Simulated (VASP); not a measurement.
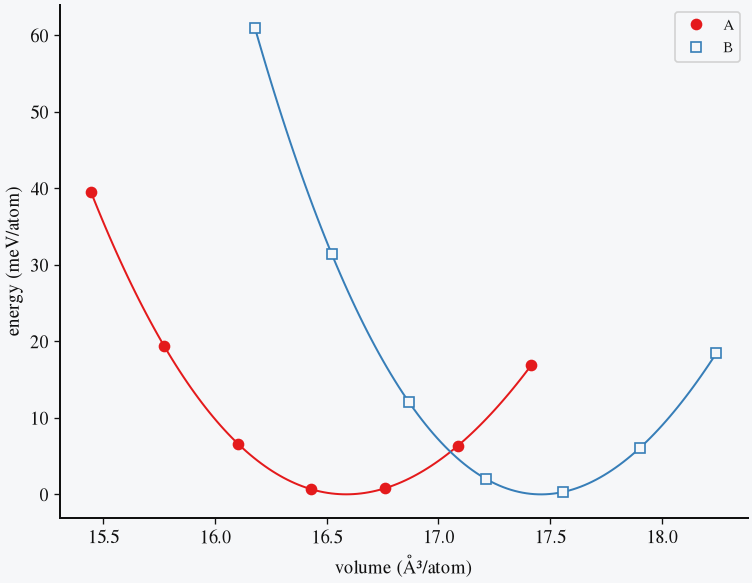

The figure compares two calculations of the energy against volume, each curve from its own zero. The first is for ZrRu, space group Pm-3m (No. 221).

The cell holds 2 atoms.

Computed with VASP 6.6.1: plane-wave DFT, no spin polarisation; energies at scaled volumes of the given cell, shape and fractions fixed, counted from the fit's minimum, third-order Birch-Murnaghan fit. Level: PBE.

k mesh 8×8×8; occupations Fermi–Dirac; smearing width 0.05 eV; potentials VASP PAW PBE potentials, recommended; wave cutoff 520 eV.

In the second, Zr is replaced by Sc on all its sites, which gives ScRu in the same structure.

**Which of A and B is the second calculation, and what did the change do?**

A. The equilibrium volume falls from 17.46 to 16.59 Å³/atom (−5.0 %) and the bulk modulus falls from 181 to 142 GPa (−22 %).

V0 and the bulk modulus come from third-order Birch–Murnaghan fits.

Timing: 16 timed runs behind this (inputs of 2 atoms) took 12 s to 3.3 min of wall time each (median 27 s), on one MPI rank of AMD EPYC 7R13 (Zen 3) or Intel Xeon Platinum 8375C (Ice Lake). The hosts were shared with other jobs.
